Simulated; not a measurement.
Here is a crystal structure:

```xyz
8
Lattice="5.0472 0.0000 0.0000 0.0000 5.0472 0.0000 0.0000 0.0000 5.0472" Properties=species:S:1:pos:R:3 pbc="T T T"
Mg    0.0000    0.0000    0.0000
S     2.5236    0.0000    0.0000
Mg    0.0000    2.5236    2.5236
S     2.5236    2.5236    2.5236
Mg    2.5236    0.0000    2.5236
S     0.0000    0.0000    2.5236
Mg    2.5236    2.5236    0.0000
S     0.0000    2.5236    0.0000
```

**Say what kind of structure these coordinates give.**

The material is MgS. It belongs to space group Fm-3m (No. 225) and has a face-centred cubic lattice. In terms of structure types, this is rock salt (NaCl type). The cell comprises 4 formula units: 4 Mg, 4 S. The Mg atoms are each bonded to six S in an octahedral arrangement at 2.52 Å. Each S has six Mg in an octahedral arrangement at 2.52 Å. The bonds build a three-dimensional framework.

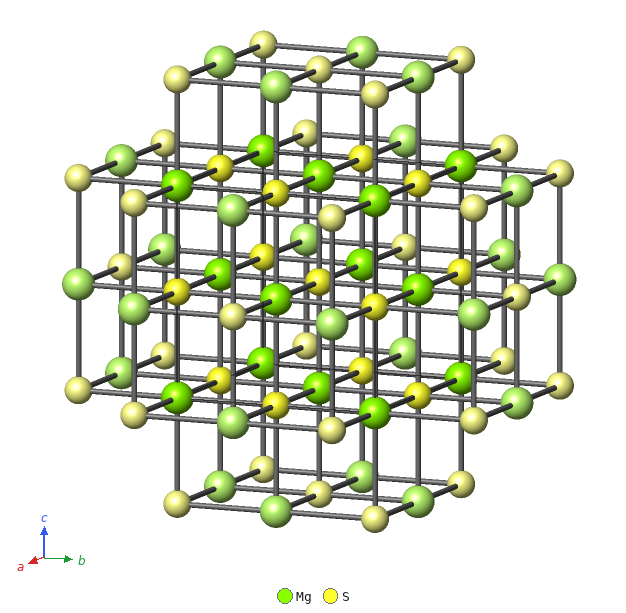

View slightly off an axis, drawn as a ball-and-stick model. The conventional unit cell is drawn as a box. The bonded neighbours beyond the faces are included, in fainter colours.

The model was built from a structure as deposited in the Crystallography Open Database. The cell was then strained or its atoms displaced on purpose. An electronic-structure calculation with the program was run on it.

At this level of theory the cell isn't at rest (compressed, at 7 GPa), so its distances can differ from those at equilibrium, the more so the softer the solid.

Run time: the PBEsol single point behind this (2 atoms in its input) took 0.52 s on one thread (processor not recorded). Launch command: `dft run input.yaml --threads 1 --pin off --max-ram 1228MiB --backend cpu --events-out ev --progress --plain --runs-dir out`. The program was a development build.
